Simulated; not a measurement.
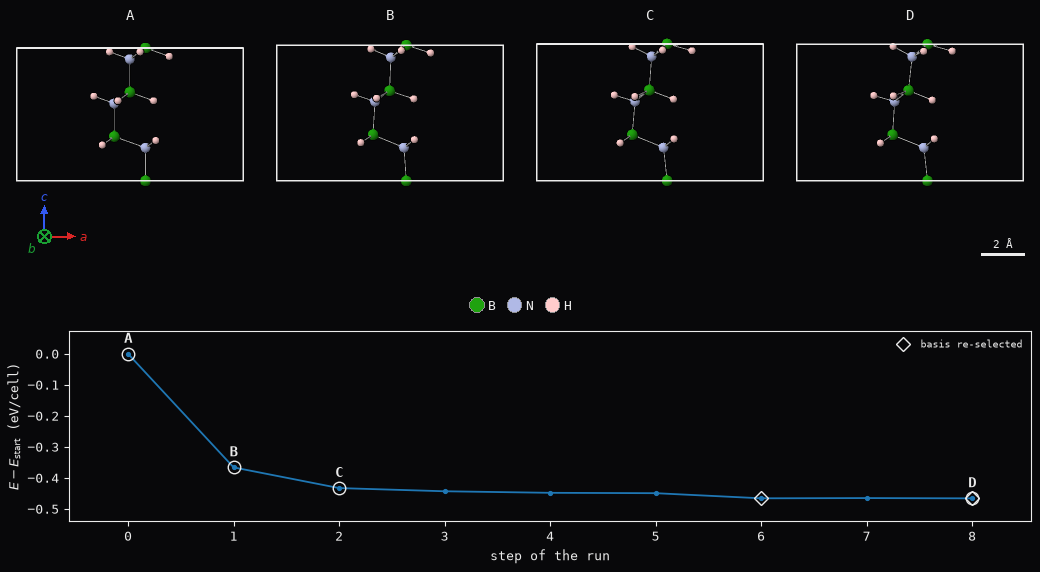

Frames of a relaxation of a wire of composition B2H7N2, marked on the history of the run. A ball-and-stick model of the cell of the calculation, with the vacuum cut short, seen along the b axis.

Case: wire along [1 1 1], 8 atoms a period, capped with H.

The calculation used DFT PBE, scalar-relativistic, plane waves, PAW. Set-up: plane-wave cutoff 420 eV; k-point mesh 1 × 1 × 6; occupations gaussian; smearing width 0.05 eV; no spin polarisation; cell relaxed at fixed a, b, alpha, beta, gamma; force threshold 0.02 eV/Å; at most 45 steps.

### Describe the path.

After 6 accepted moves (8 points after the start) the energy has fallen by 0.466 eV per cell of the calculation. The largest force component goes from 0.95 to 0.0088 eV/Å. At 2 points the geometry stayed and the basis and grid were re-selected for the new cell (energy shift of 16.5 meV per cell of the calculation at most each time). The largest moves relative to the centre of the atoms, 0.25 Å, are those of H atoms. Largest moves by element: H 0.25 Å, N 0.12 Å, B 0.09 Å. Along the periodic axis the drawn cell goes c 6.278 → 6.448 Å (+2.7 %). Some distances before and after: B–N 1.570 → 1.611 Å, B–H 1.190 → 1.223 Å, B–N 1.570 → 1.586 Å, H–N 1.020 → 1.025 Å. Bond angles that change, for instance: B–N–B 109.5° → 117.9°, B–N–B 109.5° → 116.9°, B–N–H 109.5° → 102.5°. Energy changes below include the shifts from bases selected anew. From step 0 to 1: H atoms move most (0.11 Å), energy −0.366 eV per cell of the calculation. From step 1 to 2: H atoms move most (0.10 Å), energy −66.7 meV per cell of the calculation. From step 2 to 8: H atoms move most (0.08 Å), energy −33.1 meV per cell of the calculation.

```json
{"step": "0", "E − E(0), meV/atom": "0.00", "largest force component, eV/Å": "0.9504", "note": ""}
{"step": "1", "E − E(0), meV/atom": "-16.64", "largest force component, eV/Å": "0.5065", "note": ""}
{"step": "2", "E − E(0), meV/atom": "-19.67", "largest force component, eV/Å": "0.1789", "note": ""}
{"step": "3", "E − E(0), meV/atom": "-20.13", "largest force component, eV/Å": "0.0711", "note": ""}
{"step": "4", "E − E(0), meV/atom": "-20.36", "largest force component, eV/Å": "0.0804", "note": ""}
{"step": "5", "E − E(0), meV/atom": "-20.41", "largest force component, eV/Å": "0.0153", "note": ""}
{"step": "6", "E − E(0), meV/atom": "-21.16", "largest force component, eV/Å": "0.0154", "note": "same geometry, new basis"}
{"step": "7", "E − E(0), meV/atom": "-21.13", "largest force component, eV/Å": "0.0087", "note": ""}
{"step": "8", "E − E(0), meV/atom": "-21.17", "largest force component, eV/Å": "0.0088", "note": "same geometry, new basis"}
```

A run of the PBE cell relaxation behind this (22 atoms in its input) needed 88 s of wall time on 4 threads of Arm Neoverse V1, with a peak memory of 1.3 GiB. Command: `dft run input.yaml --threads 4 --pin off --max-ram 11264MiB --backend cpu --events-out ev --progress --plain --runs-dir out`. The host was shared, and the program was a development build.
